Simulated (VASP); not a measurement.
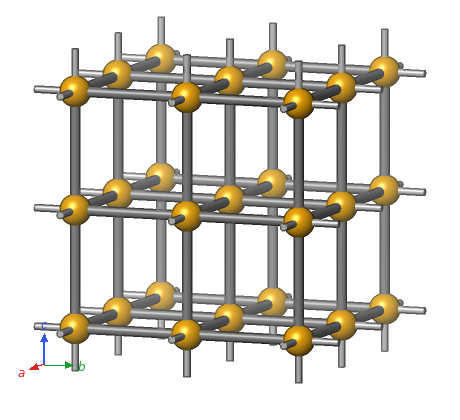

The net above was derived from one of the structures below (computed or model cells, partly hypothetical) by pruning terminal atoms and folding two-connected atoms into edges (only the bonds listed count; of a layer or chain structure one layer or chain is shown).

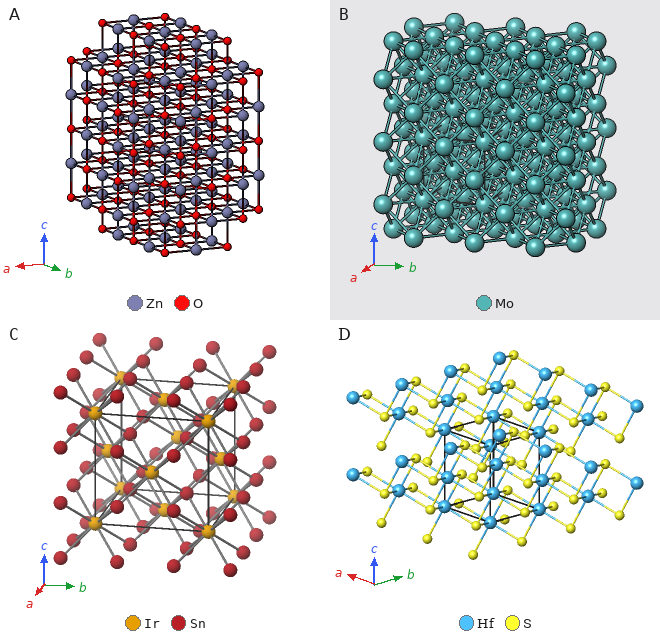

A: ZnO (bonds: O–Zn below 2.4 Å)
B: Mo (bonds: Mo–Mo below 3.2 Å)
C: Sn2Ir (bonds: Ir–Sn below 3.1 Å)
D: HfS2 (bonds: Hf–S below 2.9 Å)
All are geometries used in or obtained from electronic-structure calculations.

### Which structure gives this net?

A, ZnO: a uninodal 6-connected, three-periodic net; Zn and O are 6-connected nodes. It is the pcu net, known from NaCl, ReO3 and the B-X framework of perovskite. The others give a uninodal 12-connected, three-periodic net (B), a binodal (4,8)-connected, three-periodic net (C) and a binodal (3,6)-connected, two-periodic (layers) net (D).

Run times: 4 timed runs behind this took 6 to 27 s of wall time each, on one MPI rank of various Intel Xeon processors. Launch command: `mpirun -np 1 vasp_std > vasp.out`. The hosts were shared with other jobs.
